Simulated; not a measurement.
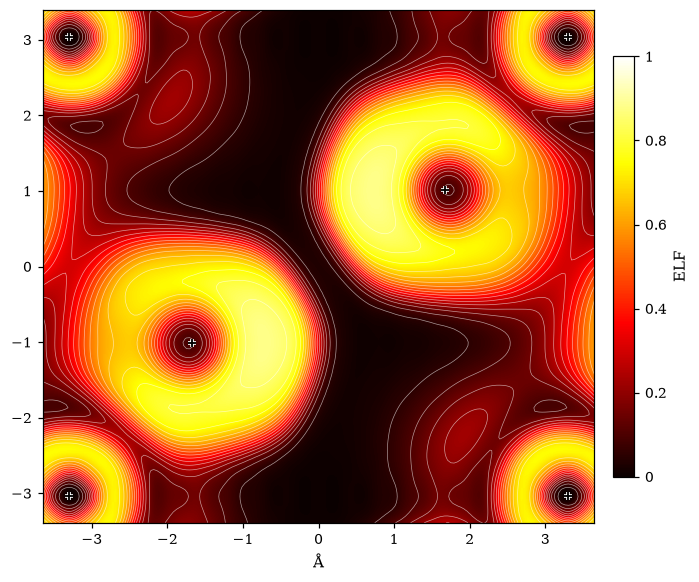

The electron localisation function on a plane through atoms (crosses mark nuclei in the plane).

Level of theory: Kohn-Sham DFT of a periodic cell, HSE06, built-in PAW.

Candidates:
A. NiI2, a = 3.89 Å, b = 3.89 Å, c = 19.63 Å, α = 90.00°, β = 90.00°, γ = 120.00°. Space group R-3m; not relaxed (largest force 0.7 eV/Å); spin-polarised.
B. EuZn2P2, a = 4.06 Å, b = 4.06 Å, c = 6.91 Å, α = 90.00°, β = 90.00°, γ = 120.00°. Space group P-3m1; a cell that goes back to a database of computed crystals (as listed there, or changed since), not necessarily the ambient phase; spin-polarised.
C. TaSe2, a = 3.51 Å, b = 3.51 Å, c = 6.60 Å, α = 90.00°, β = 90.00°, γ = 120.00°. Space group P-3m1; a cell that goes back to a database of computed crystals (as listed there, or changed since), not necessarily the ambient phase.

Which system is this?

Answer. Candidate C: TaSe2 on the (110) plane of the conventional cell, which holds Ta and Se. Ta–Se (2.60 Å): the ELF is about 0.50 at the midpoint.

Cost: 3 timed runs behind this (HSE06 band structure; inputs of 3 to 5 atoms) needed 61 s to 5.2 min of wall time each, on one NVIDIA H100 GPU, with 2 threads of AMD EPYC 7R13 (Zen 3). The hosts were shared, and the program was a development build.
